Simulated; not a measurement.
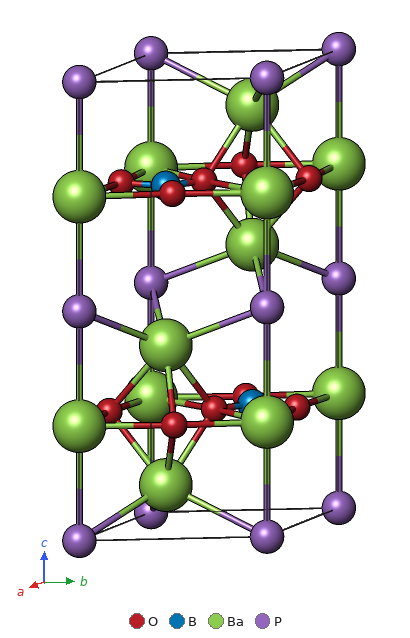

We look at a ball-and-stick model of the crystal slightly off an axis. Lines trace the edges of the conventional unit cell. Cell: a = 5.49 Å, b = 5.49 Å, c = 13.47 Å, α = 90.00°, β = 90.00°, γ = 120.00°.

The structure is a structure as deposited in the Crystallography Open Database, scaled to 99.3 % of the listed volume; no relaxation was done. A calculation with the program used it as input.

Give a description of the structure.

Answer. Its composition is Ba$_{3}$BPO$_{3}$. Space group: P6_3/mmc (No. 194). Lattice: primitive hexagonal. Cell content 6 Ba, 2 B, 2 P, 6 O; Z = 2. About every O there are four Ba and one B in a distorted trigonal bipyramidal arrangement (about 2.7 Å to Ba, 1.4 Å to B). The coordination shell of B holds three O in a trigonal planar arrangement at about 1.4 Å. The P atoms are each bonded to eight Ba in a cubic arrangement at about 3.4 Å. With all bonds counted the structure is a three-dimensional framework. Leaving out the bonds to Ba, what remains is separate BO3 groups.

Run with an electronic-structure code, DFT, PAW plane waves, r2SCAN and these settings: 500 eV cutoff, k-points about 0.23 Å⁻¹ apart, Gaussian smearing of 0.1 eV, no spin polarisation.

What is the electronic character?

Answer. A semiconductor at this level, with a gap of 1.70 eV on the k-mesh.

List the Bader charges.

Answer. Ba +1.47 e; B +2.39 e; P -1.97 e; O -1.60 e.

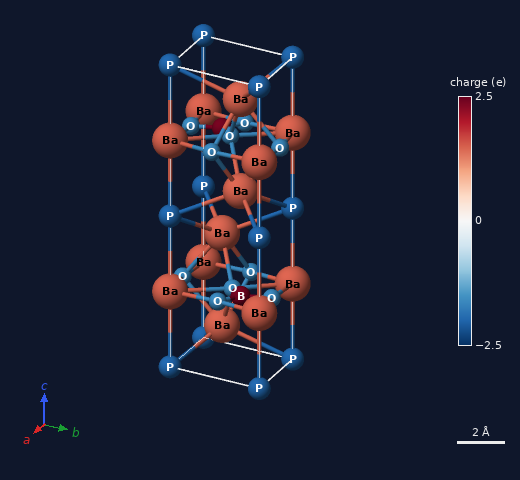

The atoms coloured by those charges. The run's cell of 16 atoms is drawn, so axes and origin can differ from the first picture.

Are forces and stress small enough to call this relaxed?

Answer. No. The largest force is 0.52 eV/Å, on O. The pressure is 0.5 GPa, so the cell would expand. The stress isn't hydrostatic: its largest component is 1.0 GPa in size.

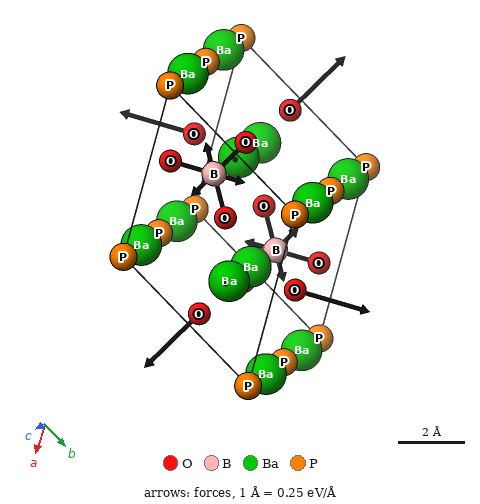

The forces as arrows. The run's cell of 16 atoms is drawn, so axes and origin can differ from the first picture.

Cost: the run behind this (16 atoms in its input) took 2.6 min of wall time on one thread (processor not recorded). The program was a development build.
